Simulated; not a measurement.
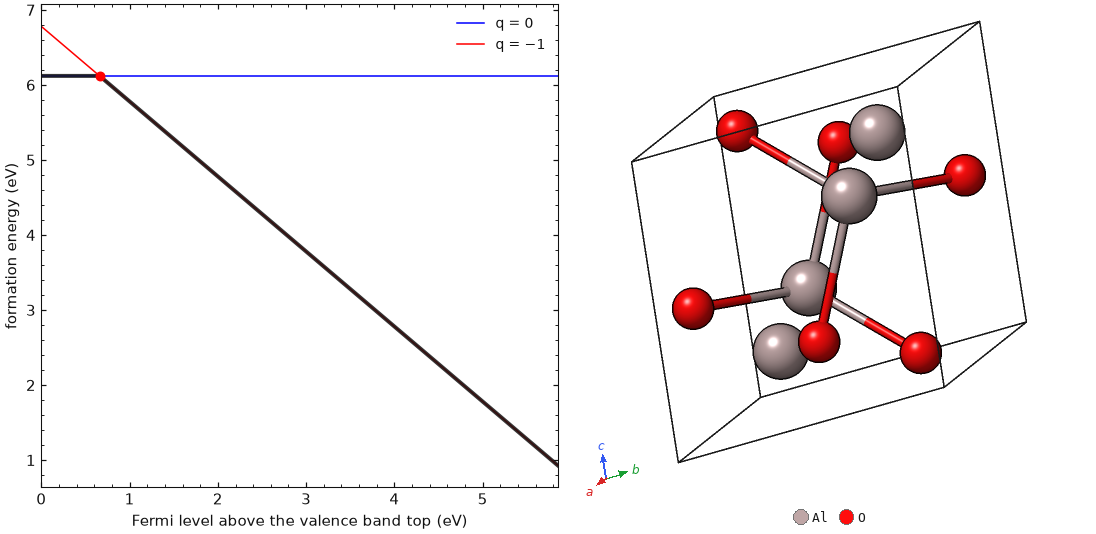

Method: plane-wave DFT with PAW datasets, no spin-orbit coupling: charge states of a defect in a supercell, each relaxed, energies with the Fermi level at the host's valence band top, point-charge and alignment terms added, levels over that top; states with a carrier in a band of the host get no energy and no level, and a charge is named only where none of them lies lower; host gap over the whole zone. Level: PBE.

```csv
setting,value
host atoms in supercell,40
wave cutoff,420 eV
k mesh,2×2×2
k shift,"(0.5, 0.5, 0.5) (mesh steps)"
xc grid,2
gaussian smearing,0.02 eV
start displacement,0 Å
electrons started on,no chosen atoms
host gap,5.852 eV
```

Starting cell:
```xyz
10
Lattice="2.4043 1.3881 4.3749 -2.4043 1.3881 4.3749 0.0000 -2.7762 4.3749" Properties=species:S:1:pos:R:3 pbc="T T T"
Al    0.0000    0.0000    1.9411
Al    0.0000    0.0000    4.6212
Al    0.0000    0.0000    8.5035
Al    0.0000    0.0000   11.1836
O     0.9319    1.3881    7.6561
O    -0.7362    1.5011    5.4686
O     0.7362   -1.5011    7.6561
O    -1.6681    0.1130    7.6561
O     1.6681   -0.1130    5.4686
O    -0.9319   -1.3881    5.4686
```

Caption: Formation energy of each charge state against the Fermi level for Zn on Al in Al₂O₃. The thick line follows the lowest charge state; the axis spans the host's computed gap. The cell is drawn beside the plot.

The stable charge changes at 0.67 eV (0/−1) above the valence band top. Of the charges run, the lowest is 0 at the valence band top, −1 at mid-gap and −1 at the conduction band bottom, 5.85 eV higher. With the Fermi level at mid-gap the formation energy is 3.9 eV against the elements' standard states.

Keep in mind: no random start, atoms held to the supercell's symmetry; potential alignment in doubt; small supercell.

Wall-clock times with 40 atoms in the input: PBE single point, 1.6 s; PBE relaxation (2 runs), 14 to 41 s each. They ran on 8 threads of Arm Neoverse V2. Launch command: `dft run input.yaml --threads 8 --pin off --max-ram 16384MiB --backend cpu --events-out ev --progress --plain --runs-dir out`. The times give a sense of scale, and aren't a controlled comparison. The machines were shared, so the times are rough. The program was a development build.
